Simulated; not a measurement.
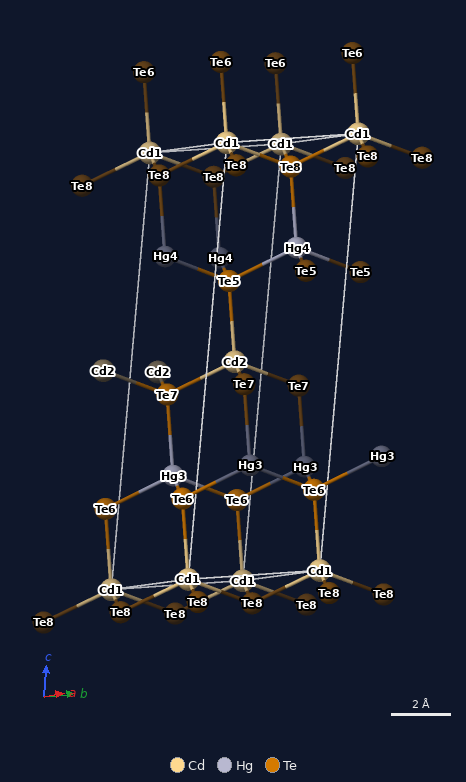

Fig. 1: The input geometry (ball-and-stick view of the cell of the calculation, seen at an oblique angle; neighbours outside the cell are drawn fainter; atoms are numbered from 1 in the order of the input). An atom can appear more than once, as a periodic image.

# Run report: CdHgTe2, single-point calculation

CdHgTe2 (8 atoms in the cell), set up with DFT LDA, scalar-relativistic, plane waves, PAW, PAW set soft_1.

The structure derives from a Materials Project entry.

Input file:
```yaml
crystal:
  lattice:
    - [-4.5450760908, 0.0, 0.0]
    - [-2.2725380454, -3.9361513568, 0.0]
    - [-2.2725380454, -1.3120504523, 14.8131491993]
  atoms:
    - { symbol: Cd, position: [0.0001406571, 0.0001406571, 0.9995780286] }
    - { symbol: Cd, position: [0.5001406571, 0.5001406571, 0.4995780286] }
    - { symbol: Hg, position: [0.2500070701, 0.2500070701, 0.2499787898] }
    - { symbol: Hg, position: [0.7500070701, 0.7500070701, 0.7499787898] }
    - { symbol: Te, position: [0.4375949405, 0.4375949405, 0.6872151786] }
    - { symbol: Te, position: [0.9375949405, 0.9375949405, 0.1872151786] }
    - { symbol: Te, position: [0.1872573323, 0.1872573323, 0.438228003] }
    - { symbol: Te, position: [0.6872573323, 0.6872573323, 0.938228003] }
basis:
  ecutwfc: 420
kpoints:
  mp_grid: { grid: [10, 10, 3] }
hamiltonian:
  x: lda
  pseudopotentials: { kind: paw, paw: { folder: soft_1 } }
scf:
  occupations: { method: gaussian, width: 0.15 }
  max_iter: 50
output:
  forces: true
  eigenvalues: true
  stress: true
```

Run on 4 threads of Arm Neoverse V1, 24 GiB of memory available, shared host.

Command:
```bash
dft run input.yaml --threads 4 --pin off --max-ram 8192MiB --backend cpu --events-out ev --progress --plain --runs-dir out
```

What the program printed:
```
Error: YAML parse error: error: line 20 column 3: unknown field `x`, expected one of xc, dispersion, noncollinear_xc, pseudopotentials, hubbard, deformation_potential_offset, integrals
  --> <input>:20:3
   |
18 |   mp_grid: { grid: [10, 10, 3] }
19 | hamiltonian:
20 |   x: lda
   |   ^ unknown field `x`, expected one of xc, dispersion, noncollinear_xc, pseudopotentials, hubbard, deformation_potential_offset, integrals
21 |   pseudopotentials: { kind: paw, paw: { folder: soft_1 } }
22 | scf:
   |
```

What the run reported:

| quantity | value |
| --- | --- |
| outcome | refused by the program |
| space group (tolerance 0.01 Å) | R3m (160) |

Diagnosis:

The input was spoiled on purpose: a misspelt key (`hamiltonian.xc`). The program refused the input: “YAML parse error: error: line 20 column 3: unknown field `x`, expected one of xc, dispersion, noncollinear_xc, pseudopotentials, hubbard, deformation_potential_offset, integrals --> <input>:20:3 | 18 | mp_grid: { grid: [10, 10, 3] } 19 | hamiltonian: 20 | x: lda | ^ unknown field `x`, expected one of xc, dispersion, …”
